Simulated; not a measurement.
## Two runs on PtS₂

System: PtS₂ (P1, 3 atoms in the cell).
Method of run A: DFT LDA+D3(BJ), scalar-relativistic, plane waves, PAW, PAW set soft_1, no spin polarisation.

The structure derives from an entry of the Crystallography Open Database. Text and figures count atoms from 1; the logs count them from 0 in places.

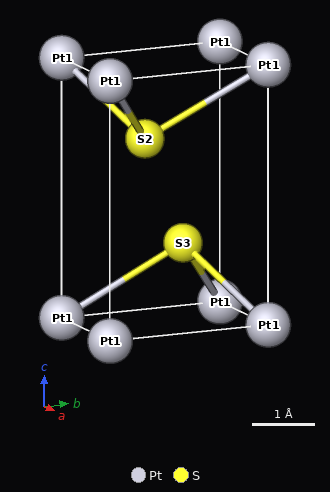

Fig. 1: The structure (ball-and-stick view of the cell of the calculation, set on other vectors, seen slightly off an axis; atoms are numbered from 1 in the order of the input).

## Input, run A
```yaml
crystal:
  lattice:
    - [3.5383835745, 0.0, 0.0]
    - [-1.7691917873, 3.0643300639, 0.0]
    - [0.0, 0.0, 4.2854730947]
  atoms:
    - { symbol: Pt, position: [0.0055733742, 0.0, 0.0] }
    - { symbol: S, position: [0.3006347868, 0.6666666667, 0.2760594049] }
    - { symbol: S, position: [0.6654514225, 0.3333333333, 0.7239405951] }
basis:
  ecutwfc: 420
kpoints:
  mp_grid: { grid: [15, 15, 10] }
hamiltonian:
  xc: lda
  pseudopotentials: { kind: paw, paw: { folder: soft_1 } }
  dispersion: d3bj
scf:
  occupations: { method: gaussian, width: 0.15 }
output:
  forces: true
  stress: true
  eigenvalues: true
```

Command:
```bash
dft run input.yaml --threads 1 --pin off --max-ram 2048MiB --backend cpu --events-out ev --progress --plain --runs-dir out
```

Hardware: 1 thread of Arm Neoverse V2, 24 GiB of memory available, shared host.

## Output, shortened to warnings, some set-up lines, iterations and results (run A)
```
Warning: [file] the record states the generating functional pbe (its physics header spells it `PBE`), which answers neither for hamiltonian.xc's functional nor for the lda family's — results may be inconsistent (PPs are generated against a specific XC)
Warning: [file] the record states the generating functional pbe (its physics header spells it `PBE`), which answers neither for hamiltonian.xc's functional nor for the lda family's — results may be inconsistent (PPs are generated against a specific XC)
Warning: the engine holds no damping parameters fitted to this dispersion correction and functional, so the run takes those fitted to pbe (hamiltonian.dispersion, under Limitations)
Basis set: ecut = 420 eV, 921 PW (Γ)
Symmetry: 1 space group operations
k-points: 1126 of 2250 (time reversal used)
Initial density: superposition of atomic densities (chi_scale 0.1, normalization cell, long waves kept (reshape's long-wave potential 0.00 eV rms))
[...]
SCF iter   1: F=—  HF=-13988.595688 eV  |F-HF|=—  |Δ(HF+E_count)|=         —  Δρ=7.92e-2  dr2=2.43e0  ethr=3.10e-3  ⟨swp⟩=6.1  Hψ=115575  notcnv=0
SCF iter   2: F=—  HF=-13988.154542 eV  |F-HF|=—  |Δ(HF+E_count)|=   4.41e-1  Δρ=3.62e-2  dr2=4.41e-1  ethr=3.10e-3  ⟨swp⟩=2.8  Hψ=41456  notcnv=0
SCF iter   3: F=—  HF=-13988.061719 eV  |F-HF|=—  |Δ(HF+E_count)|=   9.28e-2  Δρ=5.11e-3  dr2=5.72e-3  ethr=1.47e-3  ⟨swp⟩=2.6  Hψ=33680  notcnv=0
SCF iter   4: F=—  HF=-13988.060816 eV  |F-HF|=—  |Δ(HF+E_count)|=   9.03e-4  Δρ=7.56e-4  dr2=2.62e-4  ethr=1.91e-5  ⟨swp⟩=2.8  Hψ=48499  notcnv=0
SCF iter   5: F=—  HF=-13988.060805 eV  |F-HF|=—  |Δ(HF+E_count)|=   1.16e-5  Δρ=2.32e-4  dr2=3.05e-5  ethr=8.74e-7  ⟨swp⟩=2.6  Hψ=37863  notcnv=0
SCF iter   6: F=—  HF=-13988.060805 eV  |F-HF|=—  |Δ(HF+E_count)|=   5.01e-7  Δρ=4.22e-5  dr2=1.22e-6  ethr=1.02e-7  ⟨swp⟩=2.7  Hψ=36790  notcnv=0
SCF iter   7: F=-13988.060805 eV  HF=-13988.060805 eV  |F-HF|=3.11e-8  |Δ(HF+E_count)|=   4.91e-8  Δρ=7.57e-6  dr2=4.82e-8  ethr=3.33e-10  ⟨swp⟩=7.5  Hψ=112708  notcnv=0
SCF 1 converged in 7 iterations: F = -13988.060805 eV  dr2 = 4.82e-8
SCF converged after 7 iterations
Free energy (F): -13988.060805 eV
Harris-Foulkes:  -13988.060805 eV  (|F-HF|=3.11e-8)
Internal energy: -13988.057360 eV  (E = F + TS)
E sigma→0 (E₀):  -13988.059083 eV
Entropy (-TS):   -0.003445 eV (-1.148 meV/atom)
Fermi energy:    14.217893 eV
--- Per-component energies (eV) ---
  E_band       = -240.344525
  E_kinetic    = 812.987537
  E_local      = -2497.929699  (includes V_loc(G=0)·N_el)
  E_nonlocal   = 282.252349
  E_hartree    = 973.787343
  E_xc         = -409.774942
  E_vxc        = -440.110278  (∫ρ·V_xc dr)
  E_paw        = -10360.839624  (= ΣΔE_a)
  E_vpaw       = -345.109696  (= ΣTr[D̂ρ^β])
  E_aug_tail   = 0.001067  (compensation charges beyond the density's cutoff)
  E_ewald      = -2787.792108
  E_disp       = -1.519586  (pairwise vdW)
  E_core_change = 0.770303  (= ΣΔE_core)
  E_smearing   = -0.003445  (= −TS)
  E_closure    = 0.000000  (closes the sum)
  Σ components = -13988.060805   (vs F -13988.060805, Δ=0.00e0)
--- Forces (eV/Å), atoms counted from 1 ---
  atom   1  Pt    -1.51758161     0.15551298    -0.17574466
  atom   2  S      1.35108547    -0.18377219     0.22085098
  atom   3  S      0.16648433     0.02826115    -0.04510625
  max |Σ_I F_I| component: 1.18e-5 eV/Å
--- Stress (GPa, compression-positive) ---
        1.426480      -1.968454       3.465151
       -1.968454       0.605309      -0.785838
        3.465151      -0.785838       0.995930
  P = ⅓ Tr σ = 1.0092 GPa (10.092 kbar)
```

The input of run B differs as follows (lines with − go, lines with + come):
```diff
-  ecutwfc: 420
+  xc_grid: 4
+  mixing: { preconditioner: resta }
```

Predict how the results change.

The energy doesn't change within 0.01 meV per atom. The SCF takes 9 iterations against 7.

## Output, shortened to warnings, some set-up lines, iterations and results (run B)
```
Warning: [file] the record states the generating functional pbe (its physics header spells it `PBE`), which answers neither for hamiltonian.xc's functional nor for the lda family's — results may be inconsistent (PPs are generated against a specific XC)
Warning: [file] the record states the generating functional pbe (its physics header spells it `PBE`), which answers neither for hamiltonian.xc's functional nor for the lda family's — results may be inconsistent (PPs are generated against a specific XC)
Warning: the engine holds no damping parameters fitted to this dispersion correction and functional, so the run takes those fitted to pbe (hamiltonian.dispersion, under Limitations)
Basis set: ecut = 420 eV, 921 PW (Γ), exchange–correlation on 96×96×120 points (64 copies of the dense FFT grid, shifted against one another)
Symmetry: 1 space group operations
k-points: 1126 of 2250 (time reversal used)
Initial density: superposition of atomic densities (chi_scale 0.1, normalization cell, long waves kept (reshape's long-wave potential 0.00 eV rms))
[...]
SCF iter   1: F=—  HF=-13988.595689 eV  |F-HF|=—  |Δ(HF+E_count)|=         —  Δρ=7.92e-2  dr2=2.43e0  ethr=3.10e-3  ⟨swp⟩=6.1  Hψ=115575  notcnv=0
SCF iter   2: F=—  HF=-13988.096421 eV  |F-HF|=—  |Δ(HF+E_count)|=   4.99e-1  Δρ=2.72e-2  dr2=1.75e-1  ethr=3.10e-3  ⟨swp⟩=2.9  Hψ=46848  notcnv=0
SCF iter   3: F=—  HF=-13988.074793 eV  |F-HF|=—  |Δ(HF+E_count)|=   2.16e-2  Δρ=1.62e-2  dr2=7.45e-2  ethr=5.84e-4  ⟨swp⟩=2.3  Hψ=37355  notcnv=0
SCF iter   4: F=—  HF=-13988.061051 eV  |F-HF|=—  |Δ(HF+E_count)|=   1.37e-2  Δρ=2.23e-3  dr2=3.00e-3  ethr=2.48e-4  ⟨swp⟩=2.0  Hψ=33423  notcnv=0
SCF iter   5: F=—  HF=-13988.060770 eV  |F-HF|=—  |Δ(HF+E_count)|=   2.81e-4  Δρ=5.77e-4  dr2=1.42e-4  ethr=9.99e-6  ⟨swp⟩=2.2  Hψ=32705  notcnv=0
SCF iter   6: F=—  HF=-13988.060824 eV  |F-HF|=—  |Δ(HF+E_count)|=   5.46e-5  Δρ=3.28e-4  dr2=1.13e-4  ethr=4.74e-7  ⟨swp⟩=2.6  Hψ=41859  notcnv=0
SCF iter   7: F=—  HF=-13988.060801 eV  |F-HF|=—  |Δ(HF+E_count)|=   2.26e-5  Δρ=5.15e-5  dr2=8.39e-7  ethr=3.76e-7  ⟨swp⟩=2.4  Hψ=29562  notcnv=0
SCF iter   8: F=—  HF=-13988.060806 eV  |F-HF|=—  |Δ(HF+E_count)|=   4.63e-6  Δρ=2.23e-5  dr2=1.66e-7  ethr=3.33e-10  ⟨swp⟩=8.0  Hψ=123150  notcnv=0
SCF iter   9: F=-13988.060806 eV  HF=-13988.060806 eV  |F-HF|=1.93e-9  |Δ(HF+E_count)|=   2.68e-8  Δρ=3.94e-6  dr2=2.58e-9  ethr=3.33e-10  ⟨swp⟩=5.0  Hψ=81929  notcnv=0
SCF 1 converged in 9 iterations: F = -13988.060806 eV  dr2 = 2.58e-9
SCF converged after 9 iterations
Free energy (F): -13988.060806 eV
Harris-Foulkes:  -13988.060806 eV  (|F-HF|=1.93e-9)
Internal energy: -13988.057362 eV  (E = F + TS)
E sigma→0 (E₀):  -13988.059084 eV
Entropy (-TS):   -0.003444 eV (-1.148 meV/atom)
Fermi energy:    14.217946 eV
--- Per-component energies (eV) ---
  E_band       = -240.341637
  E_kinetic    = 812.986119
  E_local      = -2497.920947  (includes V_loc(G=0)·N_el)
  E_nonlocal   = 282.250957
  E_hartree    = 973.780425
  E_xc         = -409.774874
  E_vxc        = -440.110189  (∫ρ·V_xc dr)
  E_paw        = -10360.838719  (= ΣΔE_a)
  E_vpaw       = -345.108454  (= ΣTr[D̂ρ^β])
  E_aug_tail   = 0.001067  (compensation charges beyond the density's cutoff)
  E_ewald      = -2787.792108
  E_disp       = -1.519586  (pairwise vdW)
  E_core_change = 0.770303  (= ΣΔE_core)
  E_smearing   = -0.003444  (= −TS)
  E_closure    = 0.000000  (closes the sum)
  Σ components = -13988.060806   (vs F -13988.060806, Δ=0.00e0)
--- Forces (eV/Å), atoms counted from 1 ---
  atom   1  Pt    -1.51757711     0.15551340    -0.17574503
  atom   2  S      1.35110386    -0.18377500     0.22080613
  atom   3  S      0.16647475     0.02826096    -0.04506266
  max |Σ_I F_I| component: 1.56e-6 eV/Å
--- Stress (GPa, compression-positive) ---
        1.426392      -1.968459       3.465151
       -1.968459       0.605208      -0.785846
        3.465151      -0.785846       0.995544
  P = ⅓ Tr σ = 1.0090 GPa (10.090 kbar)
```

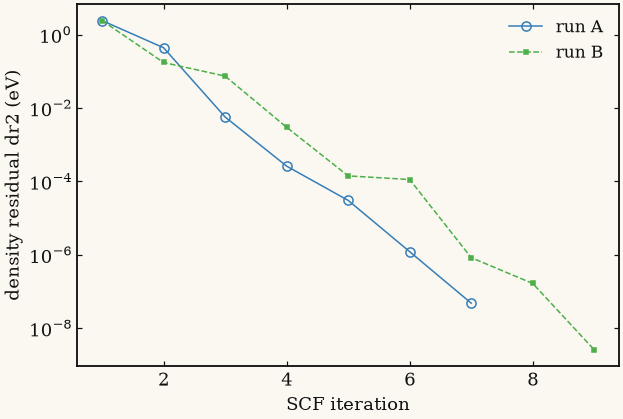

Fig. 2: Convergence of the two runs: density residual dr2 against the SCF iteration. Run A takes 7 iterations in all, and run B takes 9.

## The two runs side by side

```csv
quantity,run A,run B
outcome,converged,converged
free energy per atom (eV),−4662.6869,−4662.6869
"energy per atom, smearing taken to zero (eV)",−4662.6864,−4662.6864
gap on the mesh (eV),0.00,0.00
pressure (GPa),1.01,1.01
largest force (eV/Å),1.536,1.536
SCF iterations,7,9
irreducible k-points,1126,1126
plane waves at Γ,921,921
wall time (shared host),69 s,85 s
```

For both runs: Warnings: the PAW datasets were made with another functional; the dispersion correction has no parameters fitted for this combination and takes those fitted for PBE. Spin–orbit coupling is left out, which matters for Pt.
